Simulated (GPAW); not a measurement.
System: rocksalt LiH, space group Fm-3m (No. 225), 2 atoms in the primitive cell; cubic a = 4.074 Å. Starting point: PBE, GPAW PAW data sets (gpaw-data 1.2.1), no spin polarisation, no spin-orbit coupling, 8×8×8 k mesh, 600 eV cutoff, Fermi-Dirac smearing of 0.001 eV (GPAW 26.7.0). Many-body step: G0W0 with response cutoff 250 eV, frequency model plasmon pole and response bands 151, extrapolated in the response cutoff.

In PBE the smallest gap over these k points is 3.00 eV, with direct gaps of 3.00 eV at X and 20.73 eV at Γ.

### What does G0W0 give?

Over the k points that were corrected, the smallest gap goes from 3.00 eV in PBE (direct at X) to 5.09 eV in G0W0 (direct at X), a change of +2.09 eV (+70 %). Counted from the valence top, the lowest empty level moves by +2.09 eV at X and +1.97 eV at Γ: a spread of 0.12 eV on a mean of 2.03 eV, so one scissor shift describes this level well. Only one empty level a point was corrected, so a higher one could drop under them. The top filled level also moves against the valence top, by −0.28 eV at Γ. The quasiparticle weight (renormalisation factor) lies between 0.72 and 0.81 for the top filled and first empty levels.

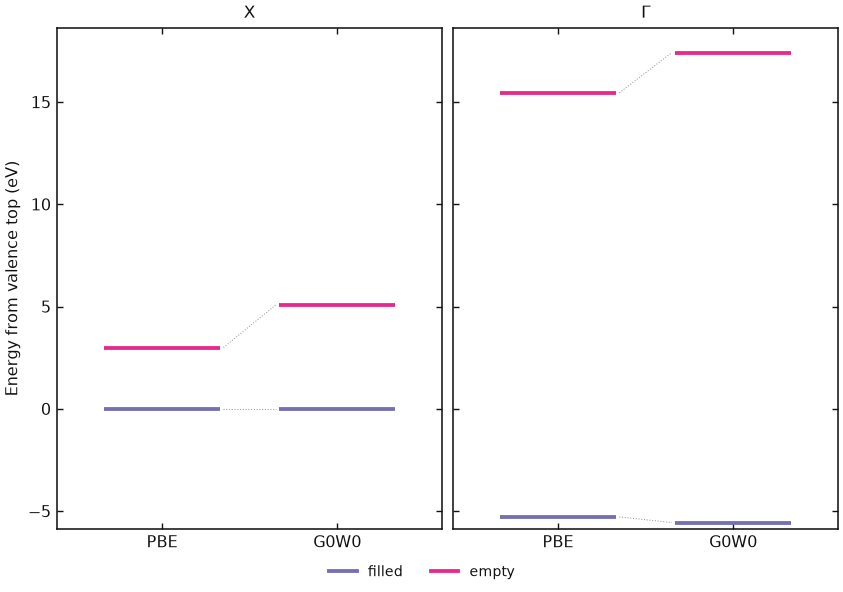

Levels at X and Γ in PBE and in G0W0, each set counted from its own valence top.

```csv
k point,PBE direct gap (eV),G0W0 direct gap (eV)
X,3.00,5.09
Γ,20.73,22.98
```

The quasiparticle gap is taken among the few k points that were corrected. The long-wavelength limit can be off by a per cent or two. The k mesh is thin for GW. The mesh is finite, so these values aren't fully converged.

Cost: the GPAW run behind this (2 atoms in its input) took 9.4 min (wall time) on one thread of Intel Xeon 6975P-C (Granite Rapids). The host was shared with other jobs, which can slow a run.
